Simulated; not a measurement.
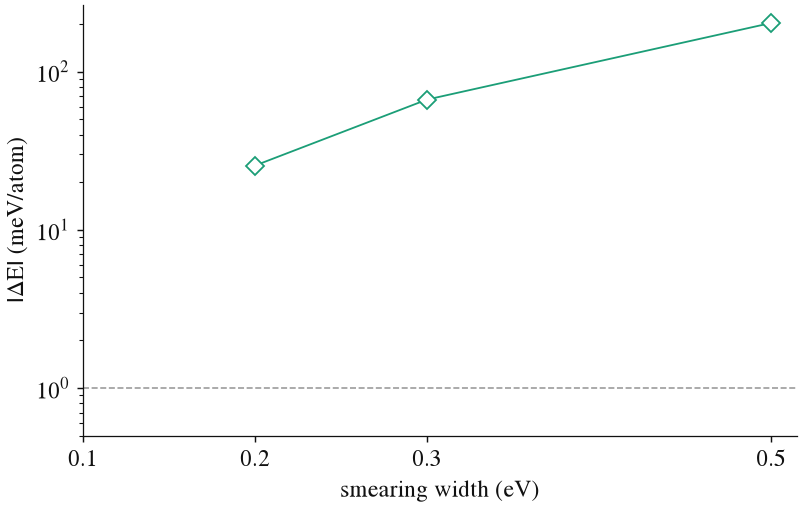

One cell, run at 4 values of the smearing width.
- system: ScAl2 (Fd-3m, 6 atoms in the cell)
- method: unnamed code, DFT r2SCAN, scalar-relativistic, plane waves, PAW; cutoff 500 eV, 8×8×8 k-mesh, Fermi–Dirac smearing
ΔE is the free energy less its value at the smallest setting, 0.1 eV.
Dashed lines or grey bands mark the tolerance: 1 meV/atom.
On logarithmic panels, open markers lie below the reference value and filled ones above.

### What is enough for the free energy to 1 meV/atom?

The free energy at the last setting but one, 0.2 eV, is still more than 1 meV/atom from the smallest setting's value, so the scan doesn't show it converged. It is off by 200 meV/atom at 0.5 eV, 66 meV/atom at 0.3 eV and 25 meV/atom at 0.2 eV (always below it). The free energy falls with the width because it holds the −TS term of the fractional occupations.

Time and hardware: 4 timed runs behind this (r2SCAN single point; inputs of 6 atoms) took 21 to 25 s of wall time each, on one thread of Intel Xeon at 2.5 GHz (Skylake/Cascade Lake). The hosts were shared, so the times are rough. The program was a development build.
